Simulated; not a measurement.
System: AlAs (slab).

Input file:

```
crystal:
  lattice:
    - [4.0125456554, 0.0, 0.0]
    - [0.0, 4.0125456554, 0.0]
    - [0.0, 0.0, 24.093245607]
  atoms:
    - { symbol: As, position: [0.0, 0.5, 0.3527959719] }
    - { symbol: Al, position: [0.5, 0.5, 0.4116775831] }
    - { symbol: As, position: [0.5, 0.0, 0.4705591944] }
    - { symbol: Al, position: [0.0, 0.0, 0.5294408056] }
    - { symbol: As, position: [0.0, 0.5, 0.5883224169] }
    - { symbol: Al, position: [0.5, 0.5, 0.6472040281] }
basis:
  ecutwfc: 420
kpoints:
  mp_grid: { grid: [7, 7, 1] }
hamiltonian:
  xc: pbesol
scf:
  occupations: { method: gaussian, width: 0.05 }
output:
  forces: true
  eigenvalues: true
  write_density: true
  write_potential: true
  elf: true
  volumetric_format: npy
relax:
  adjacent_minimum: "off"
  f_tol: 0.03
  max_steps: 70
  constraints: [{ sites: [0, 1, 2] }]
efield:
  axis: 3
  dipole_correction: true
  ramp_width: 0.04
```

Run with:

```sh
dft run input.yaml --threads 2 --pin off --max-ram 5120MiB --backend cpu --events-out ev --progress --plain --runs-dir out
```

The fields are those of the run's last geometry, not of the input's.

Relaxed with some atoms or directions held in place (force components of up to 0.5 eV/Å remain).

All numbers below come from DFT PBEsol, scalar-relativistic, plane waves, PAW.

Q: What can the converged valence pseudo-density and electron localisation function tell about the bonding?

A: Al–As (2.43 Å): the density is about 0.49 e/Å³ at the midpoint; the ELF peaks at about 0.90 between the atoms.

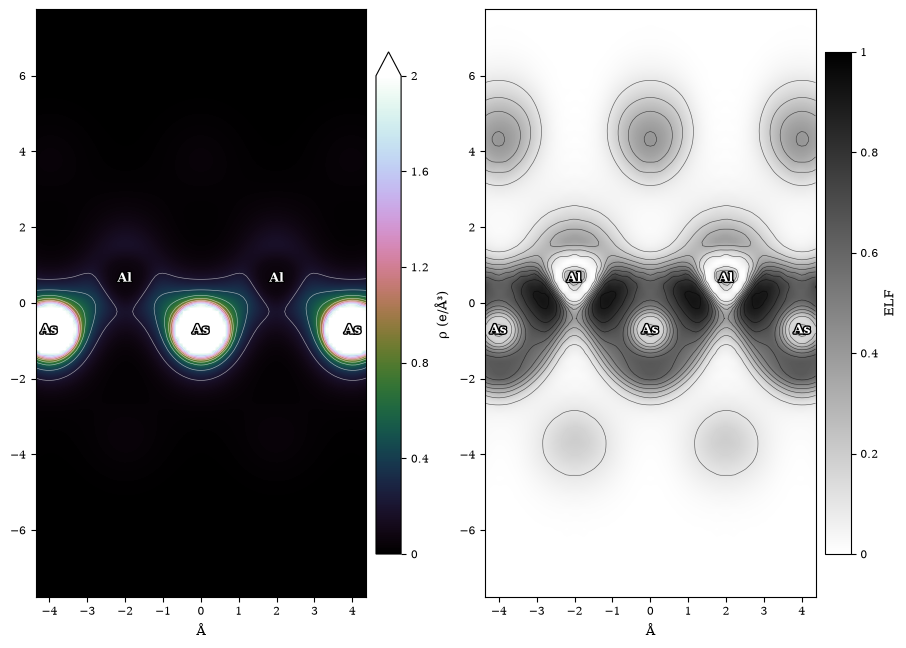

Computed valence pseudo-density and electron localisation function on the (010) plane of the calculation cell, a cut from vacuum to vacuum, in this order. 

Cost: a run of the PBEsol relaxation behind this (6 atoms in its input) took 16 s of wall time on 2 threads of Intel Xeon 6975P-C (Granite Rapids), with a peak memory of 0.67 GiB. The host was shared, and the program was a development build.
